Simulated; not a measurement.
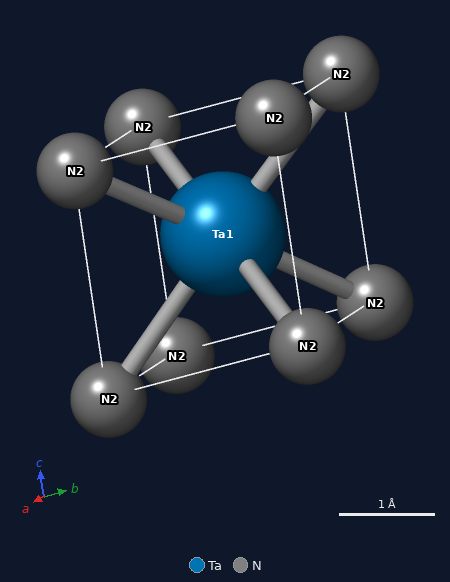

Fig. 1: The input geometry of run A (ball-and-stick view of the cell of the calculation, seen slightly off an axis; atoms are numbered from 1 in the order of the input). An atom can appear more than once, as a periodic image.

# What a change does: single-point calculation on TaN

System: TaN (I4mm, 2 atoms in the cell).
Method of run A: DFT r2SCAN, scalar-relativistic, plane waves, PAW, no spin polarisation.

The structure derives from an entry of the Crystallography Open Database. Text and figures count atoms from 1; the logs count them from 0 in places.

Input file, run A:
```yaml
crystal:
  lattice:
    - [0.0, 2.179, 2.179]
    - [2.179, 0.0, 2.179]
    - [2.179, 2.179, 0.0]
  atoms:
    - { symbol: Ta, position: [0.5, 0.5, 0.5] }
    - { symbol: "N", position: [0.0114731528, 0.0114731528, -0.0114731528] }
basis:
  ecutwfc: 500
kpoints:
  mp_grid: { grid: [18, 18, 18] }
hamiltonian:
  xc: r2scan
scf:
  occupations: { method: gaussian, width: 0.15 }
output:
  forces: true
  stress: true
  eigenvalues: true
```

Command:
```bash
dft run input.yaml --threads 1 --pin off --max-ram 2560MiB --backend cpu --events-out ev --progress --plain --runs-dir out
```

Hardware: 1 thread of Intel Xeon @ 2.50GHz (Skylake/Cascade Lake), 189 GiB of memory available, shared host.

Output, shortened to warnings, some set-up lines, iterations and results (run A):
```
Basis set: ecut = 500 eV, 531 PW (Γ), exchange–correlation on 96×96×96 points (64 copies of the dense FFT grid, shifted against one another)
Symmetry: 8 space group operations
k-points: 480 of 5832 (time reversal used)
Initial density: superposition of atomic densities (neutral atoms: chi_scale 0, normalization atom), corrected by the library's trained network
[...]
SCF iter   1: F=—  HF=-10330.956004 eV  |F-HF|=—  |Δ(HF+E_count)|=         —  Δρ=7.33e-3  dr2=3.39e-3  dr2_τ=1.45e-1  ethr=1.77e-3  ⟨swp⟩=5.6  Hψ=78288  notcnv=0  defer=82
SCF iter   2: F=—  HF=-10331.031980 eV  |F-HF|=—  |Δ(HF+E_count)|=   7.60e-2  Δρ=6.22e-3  dr2=5.13e-3  dr2_τ=3.32e-4  ethr=1.88e-5  ⟨swp⟩=2.0  Hψ=18483  notcnv=0  defer=1192
SCF iter   3: F=—  HF=-10331.032208 eV  |F-HF|=—  |Δ(HF+E_count)|=   2.28e-4  Δρ=3.75e-3  dr2=9.22e-4  dr2_τ=1.67e-4  ethr=1.88e-5  ⟨swp⟩=2.2  Hψ=8908  notcnv=0  defer=1192
SCF iter   4: F=—  HF=-10331.032887 eV  |F-HF|=—  |Δ(HF+E_count)|=   6.78e-4  Δρ=1.61e-3  dr2=5.39e-4  dr2_τ=4.59e-5  ethr=5.12e-6  ⟨swp⟩=2.1  Hψ=9648  notcnv=0  defer=1192
SCF iter   5: F=—  HF=-10331.032801 eV  |F-HF|=—  |Δ(HF+E_count)|=   8.61e-5  Δρ=9.09e-4  dr2=1.93e-4  dr2_τ=5.40e-6  ethr=2.99e-6  ⟨swp⟩=1.0  Hψ=6945  notcnv=0  defer=1192
SCF iter   6: F=—  HF=-10331.032766 eV  |F-HF|=—  |Δ(HF+E_count)|=   3.45e-5  Δρ=3.35e-4  dr2=2.64e-5  dr2_τ=7.99e-7  ethr=1.07e-6  ⟨swp⟩=1.3  Hψ=7425  notcnv=0  defer=1192
SCF iter   7: F=—  HF=-10331.032763 eV  |F-HF|=—  |Δ(HF+E_count)|=   3.16e-6  Δρ=8.17e-5  dr2=1.50e-6  dr2_τ=4.87e-8  ethr=1.47e-7  ⟨swp⟩=2.1  Hψ=8795  notcnv=0  defer=1192
SCF iter   8: F=-10331.032763 eV  HF=-10331.032763 eV  |F-HF|=3.33e-8  |Δ(HF+E_count)|=   1.01e-7  Δρ=1.76e-5  dr2=6.56e-8  dr2_τ=3.10e-9  ethr=5.56e-10  ⟨swp⟩=7.8  Hψ=39665  …
SCF 1 converged in 8 iterations: F = -10331.032763 eV  dr2 = 6.56e-8
SCF converged after 8 iterations
Free energy (F): -10331.032763 eV
Harris-Foulkes:  -10331.032763 eV  (|F-HF|=3.33e-8)
Internal energy: -10331.023772 eV  (E = F + TS)
E sigma→0 (E₀):  -10331.028267 eV
Entropy (-TS):   -0.008991 eV (-4.496 meV/atom)
Fermi energy:    22.422090 eV
--- Per-component energies (eV) ---
  E_band       = -49.481625
  E_kinetic    = 505.275183
  E_local      = -566.387945  (includes V_loc(G=0)·N_el)
  E_nonlocal   = 60.166961
  E_hartree    = 193.110305
  E_xc         = -266.464020
  E_vxc        = -309.654236  (∫ρ·V_xc dr)
  E_paw        = -8552.655187  (= ΣΔE_a)
  E_vpaw       = -141.106415  (= ΣTr[D̂ρ^β])
  E_aug_tail   = 0.000081  (compensation charges beyond the density's cutoff)
  E_vtau       = 16.001881  (kinetic-family band-sum trace: ∫τ·v_τ [+ j·A + Jᵃ·Aᵃ] dr)
  E_ewald      = -1703.283306
  E_core_change = -0.785845  (= ΣΔE_core)
  E_smearing   = -0.008991  (= −TS)
  E_closure    = -0.000000  (closes the sum)
  Σ components = -10331.032763   (vs F -10331.032763, Δ=0.00e0)
--- Forces (eV/Å), atoms counted from 1 ---
  atom   1  Ta     0.00000000     0.00000000     0.44709808
  atom   2  N      0.00000000     0.00000000    -0.44706892
  max |Σ_I F_I| component: 2.92e-5 eV/Å
--- Stress (GPa, compression-positive) ---
        9.786090       0.000000       0.000000
        0.000000       9.786090       0.000000
        0.000000       0.000000      11.125752
  P = ⅓ Tr σ = 10.2326 GPa (102.326 kbar)
```

Run B used a changed input.

The two runs side by side:

```csv
quantity,run A,run B
outcome,converged,converged
free energy per atom (eV),−5165.5164,−5165.5093
"energy per atom, smearing taken to zero (eV)",−5165.5141,−5165.5071
gap on the mesh (eV),0.00,0.00
pressure (GPa),10.23,10.79
largest force (eV/Å),0.447,0.687
SCF iterations,8,8
irreducible k-points,480,480
plane waves at Γ,531,531
wall time (shared host),72 s,70 s
```

What was changed in the input?

The change (lines with − go, lines with + come):
```diff
-    - { symbol: "N", position: [0.0114731528, 0.0114731528, -0.0114731528] }
+    - { symbol: "N", position: [-0.0172097292, -0.0172097292, 0.0172097292] }
```

With the same functional and potentials, run B lies 7.1 meV per atom higher. The pressure goes from 10.23 to 10.79 GPa. The largest force goes from 0.447 to 0.687 eV/Å. The number of SCF iterations is the same.

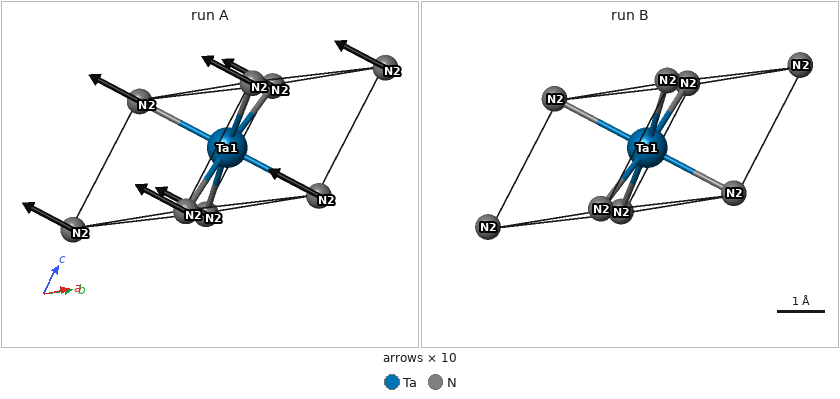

Fig. 2: The two input geometries at one scale (ball-and-stick view of the cell of the calculation, seen at an oblique angle). The black arrows on the first give the shifts of the atoms relative to the cell, magnified 10 times. The atom that moves furthest is N2 (0.12 Å). Ta stays in place. The cell stays as it was. Among the contacts that change: Ta1–N2 2.129 → 2.254 Å.

Output, shortened to warnings, some set-up lines, iterations and results (run B):
```
Basis set: ecut = 500 eV, 531 PW (Γ), exchange–correlation on 96×96×96 points (64 copies of the dense FFT grid, shifted against one another)
Symmetry: 8 space group operations
k-points: 480 of 5832 (time reversal used)
Initial density: superposition of atomic densities (neutral atoms: chi_scale 0, normalization atom), corrected by the library's trained network
[...]
SCF iter   1: F=—  HF=-10330.942080 eV  |F-HF|=—  |Δ(HF+E_count)|=         —  Δρ=7.38e-3  dr2=3.39e-3  dr2_τ=1.45e-1  ethr=1.77e-3  ⟨swp⟩=5.6  Hψ=78403  notcnv=0  defer=72
SCF iter   2: F=—  HF=-10331.017822 eV  |F-HF|=—  |Δ(HF+E_count)|=   7.57e-2  Δρ=6.18e-3  dr2=5.07e-3  dr2_τ=3.46e-4  ethr=1.88e-5  ⟨swp⟩=2.0  Hψ=18379  notcnv=0  defer=1189
SCF iter   3: F=—  HF=-10331.018351 eV  |F-HF|=—  |Δ(HF+E_count)|=   5.29e-4  Δρ=3.65e-3  dr2=1.08e-3  dr2_τ=2.97e-4  ethr=1.88e-5  ⟨swp⟩=2.0  Hψ=9314  notcnv=0  defer=1189
SCF iter   4: F=—  HF=-10331.018879 eV  |F-HF|=—  |Δ(HF+E_count)|=   5.28e-4  Δρ=2.46e-3  dr2=1.31e-3  dr2_τ=8.98e-5  ethr=5.99e-6  ⟨swp⟩=2.6  Hψ=10810  notcnv=0  defer=1189
SCF iter   5: F=—  HF=-10331.018612 eV  |F-HF|=—  |Δ(HF+E_count)|=   2.66e-4  Δρ=1.95e-4  dr2=7.31e-6  dr2_τ=4.91e-7  ethr=5.99e-6  ⟨swp⟩=2.0  Hψ=9051  notcnv=0  defer=1189
SCF iter   6: F=—  HF=-10331.018616 eV  |F-HF|=—  |Δ(HF+E_count)|=   3.61e-6  Δρ=1.05e-4  dr2=2.55e-6  dr2_τ=1.50e-7  ethr=4.06e-8  ⟨swp⟩=2.0  Hψ=9259  notcnv=0  defer=1189
SCF iter   7: F=—  HF=-10331.018616 eV  |F-HF|=—  |Δ(HF+E_count)|=   1.99e-8  Δρ=4.13e-5  dr2=3.98e-7  dr2_τ=2.27e-8  ethr=1.42e-8  ⟨swp⟩=2.2  Hψ=9185  notcnv=0  defer=1189
SCF iter   8: F=-10331.018616 eV  HF=-10331.018616 eV  |F-HF|=4.34e-8  |Δ(HF+E_count)|=   1.02e-8  Δρ=1.95e-5  dr2=8.48e-8  dr2_τ=4.83e-9  ethr=5.56e-10  ⟨swp⟩=8.6  Hψ=32362  …
SCF 1 converged in 8 iterations: F = -10331.018616 eV  dr2 = 8.48e-8
SCF converged after 8 iterations
Free energy (F): -10331.018616 eV
Harris-Foulkes:  -10331.018616 eV  (|F-HF|=4.34e-8)
Internal energy: -10331.009790 eV  (E = F + TS)
E sigma→0 (E₀):  -10331.014203 eV
Entropy (-TS):   -0.008826 eV (-4.413 meV/atom)
Fermi energy:    22.413467 eV
--- Per-component energies (eV) ---
  E_band       = -49.483744
  E_kinetic    = 505.360660
  E_local      = -567.062598  (includes V_loc(G=0)·N_el)
  E_nonlocal   = 60.212523
  E_hartree    = 193.409163
  E_xc         = -266.480791
  E_vxc        = -309.684611  (∫ρ·V_xc dr)
  E_paw        = -8552.677353  (= ΣΔE_a)
  E_vpaw       = -141.133383  (= ΣTr[D̂ρ^β])
  E_aug_tail   = 0.000084  (compensation charges beyond the density's cutoff)
  E_vtau       = 16.007457  (kinetic-family band-sum trace: ∫τ·v_τ [+ j·A + Jᵃ·Aᵃ] dr)
  E_ewald      = -1702.985633
  E_core_change = -0.785845  (= ΣΔE_core)
  E_smearing   = -0.008826  (= −TS)
  E_closure    = -0.000000  (closes the sum)
  Σ components = -10331.018616   (vs F -10331.018616, Δ=0.00e0)
--- Forces (eV/Å), atoms counted from 1 ---
  atom   1  Ta    -0.00000000     0.00000000    -0.68721709
  atom   2  N      0.00000000     0.00000000     0.68727931
  max |Σ_I F_I| component: 6.22e-5 eV/Å
--- Stress (GPa, compression-positive) ---
        9.796324       0.000000       0.000000
        0.000000       9.796324       0.000000
        0.000000       0.000000      12.785507
  P = ⅓ Tr σ = 10.7927 GPa (107.927 kbar)
```

For both runs: Spin–orbit coupling is left out, which matters for Ta. For run A: The cell is under a pressure of 10.2 GPa at this level, so it is not at its volume of zero pressure. For run B: The cell is under a pressure of 10.8 GPa at this level, so it is not at its volume of zero pressure.
